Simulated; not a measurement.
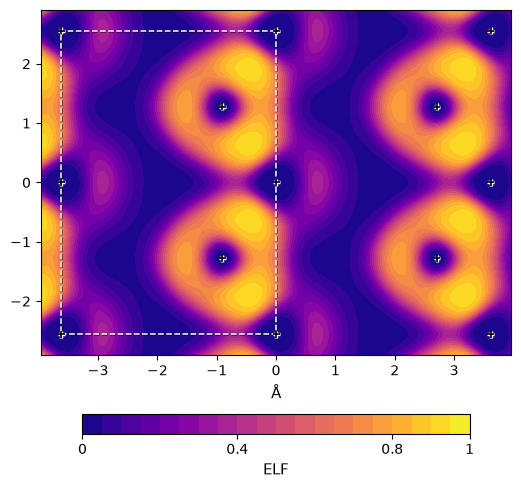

The electron localisation function on a plane through atoms (crosses mark nuclei in the plane).

All numbers below come from DFT, PBE, PAW with the program's default frozen-core files, scalar-relativistic.

Candidates:
A. Ge, a = 2.71 Å, b = 2.71 Å, c = 2.71 Å, α = 90.00°, β = 90.00°, γ = 90.00°. Space group Pm-3m.
B. VO, a = 3.06 Å, b = 3.06 Å, c = 4.25 Å, α = 90.00°, β = 90.00°, γ = 90.00°. Space group I4/mmm; computed pressure about −4 GPa in this cell; spin-polarised.
C. BN, a = 3.62 Å, b = 3.62 Å, c = 3.62 Å, α = 90.00°, β = 90.00°, γ = 90.00°. Space group F-43m; computed pressure about 3 GPa in this cell.

**Which system is this?**

Candidate C: BN on the (101) plane of the conventional cell, which holds B and N. B–N (1.57 Å): the ELF peaks at about 0.95 between the atoms, as expected for a polar covalent bond.

Timing: 3 timed runs behind this took 1.9 to 30 s of wall time each, on one thread (processor not recorded). Launch command of the longest: `dft run input.yaml --threads 1 --pin off --max-ram 2048MiB --backend cpu --events-out ev --progress --plain --runs-dir out`. The program was a development build.
